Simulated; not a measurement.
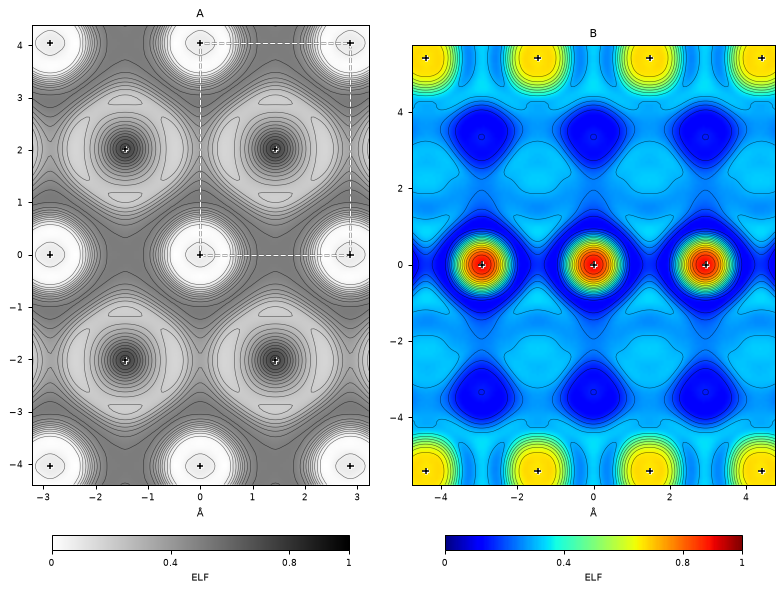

The electron localisation function of 2 systems, each on a plane through atoms (crosses mark nuclei in the plane).

Computed with DFT r2SCAN, scalar-relativistic, plane waves, PAW.

System 1: MnPt, the (101) plane of the calculation cell. Space group P4/mmm; spin-polarised.

```
Mn Pt
1.0
    -2.93526    0.00000    0.00000
     0.00000   -2.93526    0.00000
     0.00000    0.00000   10.42562
Mn Pt
3 3
Direct
  0.00000 0.00000 0.00000
  0.00000 0.00000 0.33333
  0.00000 0.00000 0.66667
  0.50000 0.50000 0.16667
  0.50000 0.50000 0.50000
  0.50000 0.50000 0.83333
```

System 2: AlNi, the (110) plane of the standardised cell. Space group P4/mmm; a cell that goes back to a database of computed crystals (as listed there, or changed since), not necessarily the ambient phase; computed without spin polarisation.

```
Al Ni
1.0
     2.02239   -2.02217    0.00000
     2.02239    2.02217    0.00000
     0.00000    0.00000    2.87002
Al Ni
1 1
Direct
  0.00000 0.00000 0.00000
  0.50000 0.50000 0.50000
```

Question: Which map belongs to which system?

Answer: Panel A is system 2, AlNi: the plane holds Al and Ni. Al–Ni (2.48 Å): the ELF is about 0.40 at the midpoint. Panel B is system 1, MnPt: the plane holds Mn and Pt. Mn–Mn (2.94 Å): the ELF is about 0.15 at the midpoint: no localised pair shows between them.

Wall times: r2SCAN cell relaxation (2 atoms), 2 min on one thread of Intel Xeon Platinum 8488C (Sapphire Rapids); r2SCAN single point (6 atoms), 6.3 min on 2 threads of Intel Xeon at 2.7 GHz. The times give a sense of scale, and aren't a controlled comparison. The hosts were shared, so the times are rough. The program was a development build.
